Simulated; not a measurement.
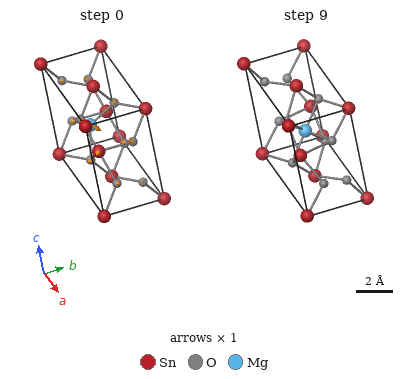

The structure of a defect cell of composition MgSn$_{4}$O$_{8}$ (cell charge +2) before (left) and after (right) a relaxation, at one scale. The orange arrows give the displacements, at their true length.

A ball-and-stick model of the cell of the calculation, seen from a free direction.

Case: Mg interstitial, charge +2, atoms relaxed.

Theory: DFT PBE, scalar-relativistic, plane waves, PAW. Settings: plane-wave cutoff 420 eV; k-point mesh 3 × 3 × 3; occupations gaussian; smearing width 0.02 eV; no spin polarisation; atoms relaxed in a fixed cell; force threshold 0.02 eV/Å; at most 60 steps.

### What changed between the two?

The atom that moves furthest is the Mg atom (0.75 Å along [2 3 −1]). Largest moves by element: Mg 0.75 Å, Sn 0.38 Å, O 0.34 Å. The cell stays as it was. Near-neighbour distances that change, for instance: Mg–O 3.104 → 2.118 Å, Mg–O 2.878 → 2.118 Å, Mg–Sn 2.416 → 2.906 Å, Mg–O 1.758 → 2.106 Å. New near contacts form, among them: Mg–O (2.88 → 2.12 Å), Mg–O (3.10 → 2.12 Å). Bond angles that change, for instance: O–Mg–O 129.5° → 179.4°, O–Mg–O 129.4° → 96.4°, Sn–O–Mg 120.1° → 90.1°. The energy falls by 2.893 eV per cell of the calculation in 8 accepted moves (9 points after the start). Largest force component: 5.1 eV/Å at the start, 0.016 eV/Å at the end. 1 step only repeated the SCF at the same geometry. Cost: 53 s on 4 threads of Intel(R) Xeon(R) Platinum 8259CL CPU @ 2.50GHz (Skylake/Cascade Lake), with other jobs on the host, peak memory 0.66 GiB.

Limits of the set-up: the periodic images lie only 5.8 Å apart, so the values are limited by the cell's size; the cell is charged, on a uniform background, and energies carry no finite-size correction.
